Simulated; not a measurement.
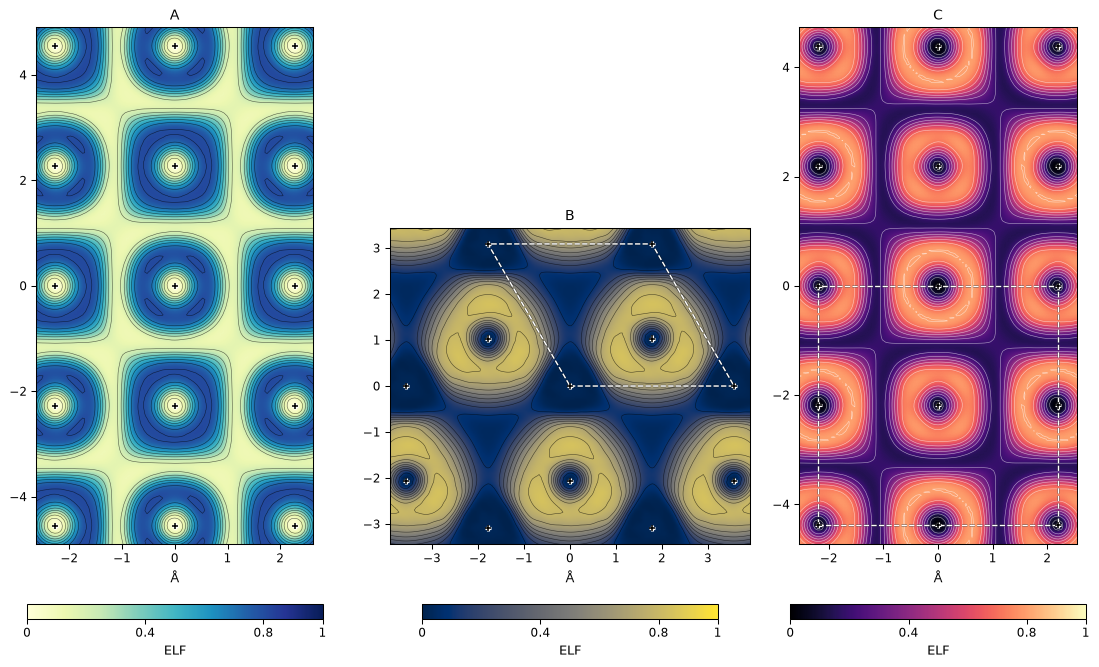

The electron localisation function of 3 systems, each on a plane through atoms (crosses mark nuclei in the plane).

The calculation used DFT PBEsol, scalar-relativistic, plane waves, PAW.

System 1: AlN, the (001) plane of the conventional cell. Space group P6₃/mmc; a cell that goes back to a database of computed crystals (as listed there, or changed since), not necessarily the ambient phase; computed pressure about 10 GPa in this cell.

```
Al N
1.0
     3.56787    0.00000    0.00000
    -1.78393    3.08986    0.00000
     0.00000    0.00000    3.60873
Al N
2 2
Cartesian
  0.0000 2.0599 2.7065
  1.7840 1.0299 0.9022
  0.0000 2.0599 0.9022
  1.7840 1.0299 2.7065
```

System 2: ZrN, the (001) plane of the conventional cell. Space group Fm-3m; computed without spin polarisation.

System 3: NbN, the (100) plane of the conventional cell. Space group Fm-3m.

```cif
data_structure
_symmetry_space_group_name_H-M 'P 1'
_symmetry_Int_Tables_number 1
_cell_length_a 4.3818
_cell_length_b 4.3818
_cell_length_c 4.3818
_cell_angle_alpha 90.000
_cell_angle_beta 90.000
_cell_angle_gamma 90.000
_cell_volume 84.13
loop_
_atom_site_label
_atom_site_type_symbol
_atom_site_fract_x
_atom_site_fract_y
_atom_site_fract_z
_atom_site_occupancy
Nb1 Nb 0.50000 0.00000 0.00000 1
Nb2 Nb 0.00000 0.50000 0.00000 1
Nb3 Nb 0.00000 0.00000 0.50000 1
Nb4 Nb 0.50000 0.50000 0.50000 1
N1 N 0.00000 0.00000 0.00000 1
N2 N 0.50000 0.50000 0.00000 1
N3 N 0.50000 0.00000 0.50000 1
N4 N 0.00000 0.50000 0.50000 1
```

### Which map belongs to which system?

Panel A is system 2, ZrN: the plane holds Zr and N. Zr–N (2.28 Å): the ELF peaks at about 0.80 in the valence shell of N, 0.7 Å from its nucleus, and drops to about 0.15 between the two atoms; no shared electron pair shows on this line. Panel B is system 1, AlN: the plane holds Al and N. Al–N (2.06 Å): the ELF peaks at about 0.85 in the valence shell of N, 0.7 Å from its nucleus, and is about 0.80 at the midpoint. Panel C is system 3, NbN: the plane holds Nb and N. Nb–N (2.19 Å): the ELF peaks at about 0.80 in the valence shell of N, 0.6 Å from its nucleus, and drops to about 0.15 between the two atoms: no localised pair shows between them.

Wall time of the runs: PBEsol single point (4 atoms), 2.7 s; PBEsol cell relaxation (2 runs, 2 atoms), 6.5 to 15 s each. They ran on one thread of various AMD EPYC and Arm Neoverse processors. Launch command of the longest: `dft run input.yaml --threads 1 --pin off --max-ram 4096MiB --backend cpu --events-out ev --progress --plain --runs-dir out`. This isn't a like-for-like benchmark. The hosts were shared with other jobs. The program was a development build.
